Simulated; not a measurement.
```yaml
crystal:
  lattice:
    - [4.00872, 0.00000, 0.00000]
    - [-2.00436, 3.47166, 0.00000]
    - [0.00000, 0.00000, 16.86301]
  atoms:
    - { symbol: In, position: [0.33333, 0.66667, 0.08232] }
    - { symbol: In, position: [0.33333, 0.66667, 0.91768] }
    - { symbol: In, position: [0.00000, 0.00000, 0.41767] }
    - { symbol: In, position: [0.00000, 0.00000, 0.58233] }
    - { symbol: Se, position: [0.33333, 0.66667, 0.34193] }
    - { symbol: Se, position: [0.33333, 0.66667, 0.65807] }
    - { symbol: Se, position: [0.66667, 0.33333, 0.15807] }
    - { symbol: Se, position: [0.66667, 0.33333, 0.84193] }
```

Space group P-6m2; a cell that goes back to a database of computed crystals (as listed there, or changed since), not necessarily the ambient phase.

Computed with Kohn-Sham DFT of a periodic cell, PBEsol, built-in PAW.

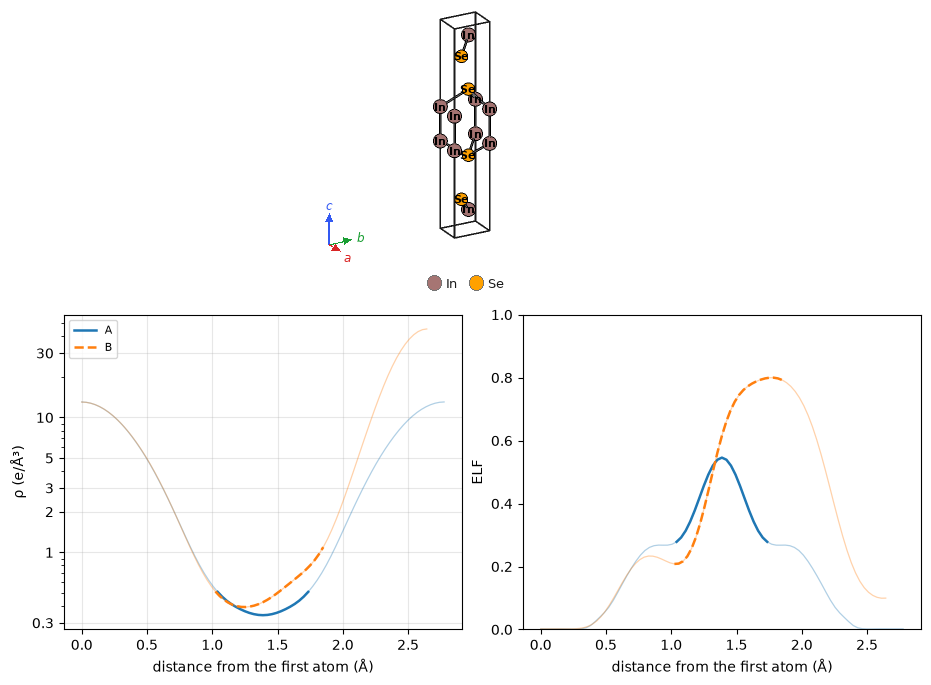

InSe. Valence electron density and ELF along straight lines between neighbouring atoms. Thin, pale parts lie inside the atomic spheres. The structure is drawn too.

The density is the valence pseudo-density of a PAW calculation; it isn't the true density close to the nuclei.

Which curve belongs to which contact (In–In and In–Se)? The first atom named is at distance zero.

Curve A: In–In (2.78 Å): ρ at the midpoint is about 0.34 e/Å³; the ELF reaches about 0.55 near the midpoint. Curve B: In–Se (2.64 Å): ρ at the midpoint is about 0.4 e/Å³; the ELF is about 0.50 at the midpoint.

The PBEsol cell relaxation behind this (8 atoms in its input) took 2 min of wall time on 4 threads of Arm Neoverse V1, with a peak memory of 0.88 GiB. Launch command: `dft run input.yaml --threads 4 --pin off --max-ram 11264MiB --backend cpu --events-out ev --progress --plain --runs-dir out`. The host was shared, so the time is rough. The program was a development build.
